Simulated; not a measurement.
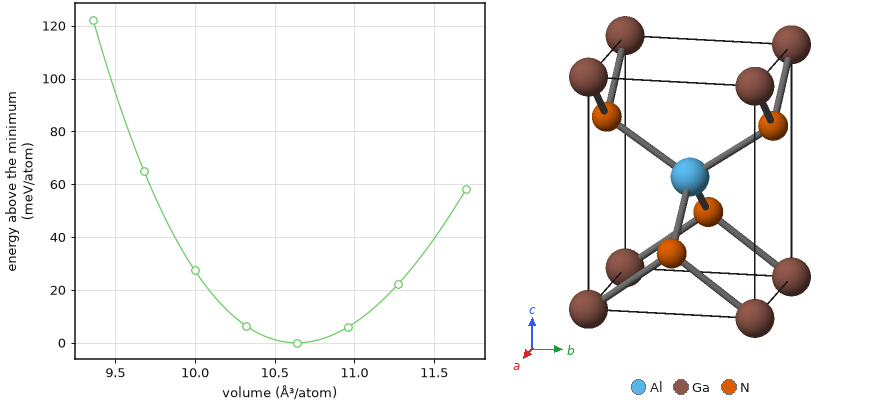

Plotted: energy above the minimum against volume for AlGaN₂, space group P-4m2 (No. 115). The conventional cell is drawn beside the plot.

The given structure:
```
CELL_PARAMETERS angstrom
3.11529 0.00000 0.00000
0.00000 3.11529 0.00000
0.00000 0.00000 4.38433
ATOMIC_POSITIONS crystal
Al 0.50000 0.50000 0.50000
Ga 0.00000 0.00000 0.00000
N 0.50000 0.00000 0.74005
N 0.00000 0.50000 0.25995
```

Computed with an electronic-structure code: third-order Birch-Murnaghan fit to density functional energies at scaled volumes of the given relaxed cell, shape and atoms relaxed at each volume (as far as symmetry leaves them free); energies count from the fitted minimum; plane waves with PAW datasets, Γ-centred k mesh. Level: LDA, no spin polarisation.

```csv
setting,value
wave cutoff,420 eV
k mesh,8×8×6
occupations,Gaussian
smearing width,0.02 eV
```

From this curve and the settings, what does the calculation give for the pressure and gap on the k mesh at the same points?

The pressure falls from 34.18 GPa at volume 9.361 Å³/atom to −16.15 GPa at 11.701 Å³/atom, and changes sign near 10.64 Å³/atom. The gap on the k mesh stays open and runs from 3.309 eV at volume 9.361 Å³/atom to 2.355 eV at 11.701 Å³/atom.

```json
{"volume (Å³/atom)": "9.361", "pressure (GPa)": "34.18", "gap on the k mesh (eV)": "3.309"}
{"volume (Å³/atom)": "9.680", "pressure (GPa)": "23.57", "gap on the k mesh (eV)": "3.296"}
{"volume (Å³/atom)": "9.999", "pressure (GPa)": "14.48", "gap on the k mesh (eV)": "3.285"}
{"volume (Å³/atom)": "10.318", "pressure (GPa)": "6.68", "gap on the k mesh (eV)": "3.273"}
{"volume (Å³/atom)": "10.637", "pressure (GPa)": "-0.01", "gap on the k mesh (eV)": "3.055"}
{"volume (Å³/atom)": "10.957", "pressure (GPa)": "-5.75", "gap on the k mesh (eV)": "2.835"}
{"volume (Å³/atom)": "11.276", "pressure (GPa)": "-10.67", "gap on the k mesh (eV)": "2.625"}
{"volume (Å³/atom)": "11.701", "pressure (GPa)": "-16.15", "gap on the k mesh (eV)": "2.355"}
```

Wall time of the runs with 4 atoms in the input, where recorded: LDA cell relaxation, 30 s on one thread of Intel Xeon Platinum 8488C (Sapphire Rapids); LDA fixed-volume relaxation (7 runs), 18 to 45 s each on one thread of Intel Xeon at 2.5 GHz (Skylake/Cascade Lake). Launch command of the longest: `dft run input.yaml --threads 1 --pin off --max-ram 2560MiB --backend cpu --events-out ev --progress --plain --runs-dir out`. The times give a sense of scale, and aren't a controlled comparison. The hosts were shared, and the program was a development build.
